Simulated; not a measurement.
System: Si₃N₄, space group P6_3/m (No. 176).

Input of the run:
```
crystal:
  lattice:
    - [7.663559112, 0.0, 0.0]
    - [-3.831779556, 6.6368368744, 0.0]
    - [0.0, 0.0, 2.9265208518]
  atoms:
    - { symbol: Si, position: [0.7689087242, 0.175006393, 0.3256278414] }
    - { symbol: Si, position: [0.5939023312, 0.7689087242, 0.8256278414] }
    - { symbol: Si, position: [0.824993607, 0.5939023312, 0.3256278414] }
    - { symbol: Si, position: [0.2310912758, 0.824993607, 0.8256278414] }
    - { symbol: Si, position: [0.4060976688, 0.2310912758, 0.3256278414] }
    - { symbol: Si, position: [0.175006393, 0.4060976688, 0.8256278414] }
    - { symbol: "N", position: [0.0308320463, 0.3299984447, 0.3256287738] }
    - { symbol: "N", position: [0.7008336016, 0.0308320463, 0.8256287738] }
    - { symbol: "N", position: [0.6700015553, 0.7008336016, 0.3256287738] }
    - { symbol: "N", position: [0.9691679537, 0.6700015553, 0.8256287738] }
    - { symbol: "N", position: [0.2991663984, 0.9691679537, 0.3256287738] }
    - { symbol: "N", position: [0.3299984447, 0.2991663984, 0.8256287738] }
    - { symbol: "N", position: [0.3333333333, 0.6666666667, -0.1743698454] }
    - { symbol: "N", position: [0.6666666667, 0.3333333333, 0.3256301546] }
basis:
  ecutwfc: 420
kpoints:
  mp_grid: { grid: [6, 6, 8] }
hamiltonian:
  xc: pbe
scf:
  occupations: { method: fixed }
output:
  eigenvalues: true
phonons:
  method: dfpt
  dielectric: true
  rigid_motions: translations
```

Launched with:
```bash
dft run input.yaml --threads 4 --pin off --max-ram 12288MiB --backend cpu --events-out ev --progress --plain --runs-dir out
```

How it was computed, with an electronic-structure code: optical phonons of an insulator on the approach to the zone centre along x, y and z with the field of polar modes, imaginary frequencies are negative; plane waves with PAW datasets. Level: PBE, no spin polarisation.

- wave cutoff: 420 eV
- k mesh: 6×6×8
- occupations: fixed
- pressure: 0 GPa

Describe the result: the polar optical modes, transverse and longitudinal, for each direction of approach to the zone centre.

Along x the polar lines lie at 356.1, 408.6, 547.7, 822.5, 859.6, 981.4, 992.8, 1100.3 cm⁻¹; along y the polar lines lie at 356.1, 408.6, 547.7, 822.5, 859.6, 981.4, 992.8, 1100.3 cm⁻¹; along z the polar lines lie at 408.6, 547.7, 859.6, 992.8, 1069.0 cm⁻¹ (lines above 2 % of the strongest).

```tsv
at	frequency (cm⁻¹)	degeneracy	dipole strength ((D/Å)²/amu)
x	176.6	2	0
x	198.0	1	0
x	218.8	2	0
x	240.8	1	0
x	262.7	1	0
x	296.6	2	0
x	356.1	1	8.37
x	393.0	1	0
x	408.6	1	13.1
x	429.6	2	0
x	433.9	1	2.93
x	440.4	1	0
x	538.1	1	0
x	547.7	1	10.9
x	567.3	1	3.65
x	594.5	2	0
x	629.9	1	0
x	701.6	1	0
x	822.5	1	137
x	831.8	2	0
x	835.2	2	0
x	849.1	1	0
x	859.6	1	117
x	891.9	2	0
x	904.7	1	0
x	981.4	1	6.4
x	992.8	1	5.73
x	1005.8	2	0
x	1026.8	1	0
x	1100.3	1	133
y	176.6	2	0
y	198.0	1	0
y	218.8	2	0
y	240.8	1	0
y	262.7	1	0
y	296.6	2	0
y	356.1	1	8.37
y	393.0	1	0
y	408.6	1	13.1
y	429.6	2	0
y	433.9	1	2.93
y	440.4	1	0
y	538.1	1	0
y	547.7	1	10.9
y	567.3	1	3.65
y	594.5	2	0
y	629.9	1	0
y	701.6	1	0
y	822.5	1	137
y	831.8	2	0
y	835.2	2	0
y	849.1	1	0
y	859.6	1	117
y	891.9	2	0
y	904.7	1	0
y	981.4	1	6.4
y	992.8	1	5.73
y	1005.8	2	0
y	1026.8	1	0
y	1100.3	1	133
```
(the first 60 of 86 rows)

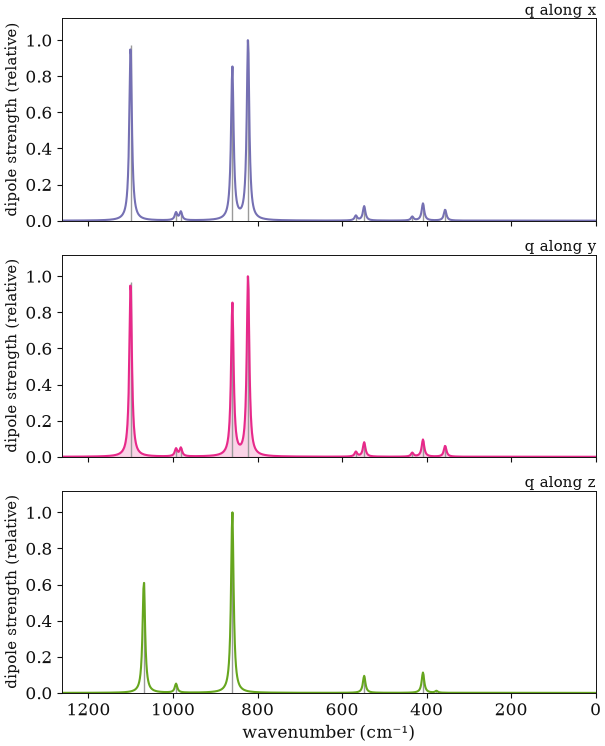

Lines are broadened by Lorentzians of 7.2 cm⁻¹ full width; each panel is scaled to its strongest line.

Note: structure snapped to symmetry; symmetry narrowed by fft grid.

Timing: the PBE phonon run behind this took 2.1 min of wall time on 4 threads of AMD EPYC 9R45 (Zen 5), with a peak memory of 4.1 GiB. The host was shared, and the program was a development build.
